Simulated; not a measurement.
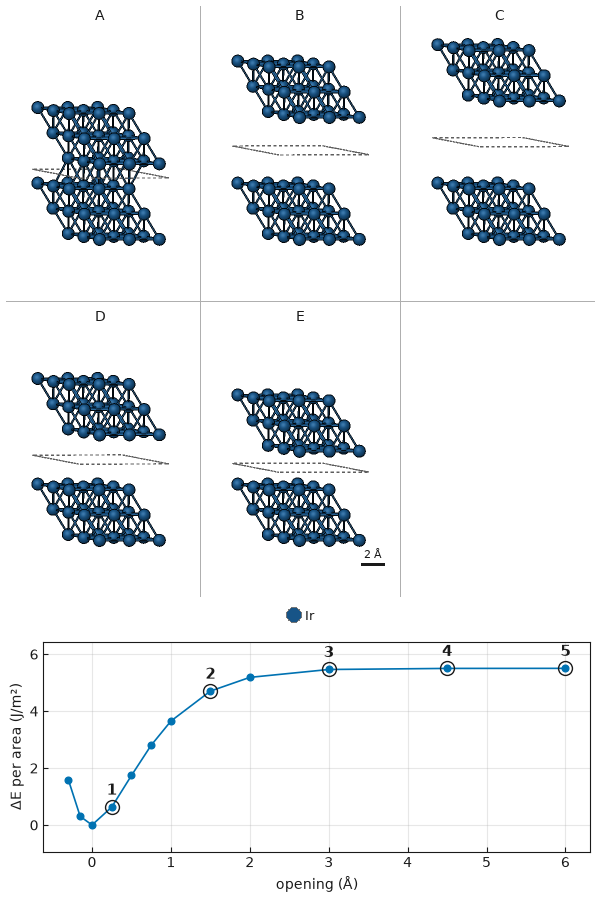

A scan of solid Ir (Fm-3m): the crystal is pulled apart rigidly along the normal of the (1 1 1) plane of the conventional cell, at a cut between a plane of Ir below and one of Ir above, 2.22 Å apart. One cut stands in each cell, which starts 13.3 Å high; nothing is relaxed, and the dashed outline marks the cut. The frames are shuffled; the numbered points of the plot belong to them. A ball-and-stick model of the layers on both sides of the cut, seen from the side, nearly along the cut plane.

Level of theory: DFT PBEsol, scalar-relativistic, plane waves, PAW. Set-up: plane-wave cutoff 420 eV; k-point mesh 20 × 20 × 4; occupations gaussian; smearing width 0.15 eV; no spin polarisation. Energies (free energies at the smearing named) are counted from the cell as listed in its source, which wasn't relaxed.

Which frame belongs to which numbered point?

Answer. Point 1 is frame A (the opening 0.25 Å, 0.63 J/m²); 2 is frame E (the opening 1.50 Å, 4.70 J/m²); 3 is frame D (the opening 3.00 Å, 5.46 J/m²); 4 is frame B (the opening 4.50 Å, 5.50 J/m²); 5 is frame C (the opening 6.00 Å, 5.50 J/m²). At the widest opening, 6.00 Å, the energy has risen by 5.50 J/m², where the curve has levelled off: this is the ideal work of separation, the sum of the two unrelaxed surface energies of a slab 13.3 Å thick. The steepest rise lies between 0.25 Å and 0.50 Å, with a mean traction of about 44 GPa. Pressing the cut together by 0.30 Å costs 1.59 J/m².

Timing: 12 of the runs behind this (PBEsol single point; inputs of 6 atoms) needed 11 to 29 s of wall time each (median 16 s), on 2 threads of AMD EPYC 7R43 (Zen 3). Launch command: `dft run input.yaml --threads 2 --pin off --max-ram 5120MiB --backend cpu --events-out ev --progress --plain --runs-dir out`. The hosts were shared, so the times are rough. The program was a development build.
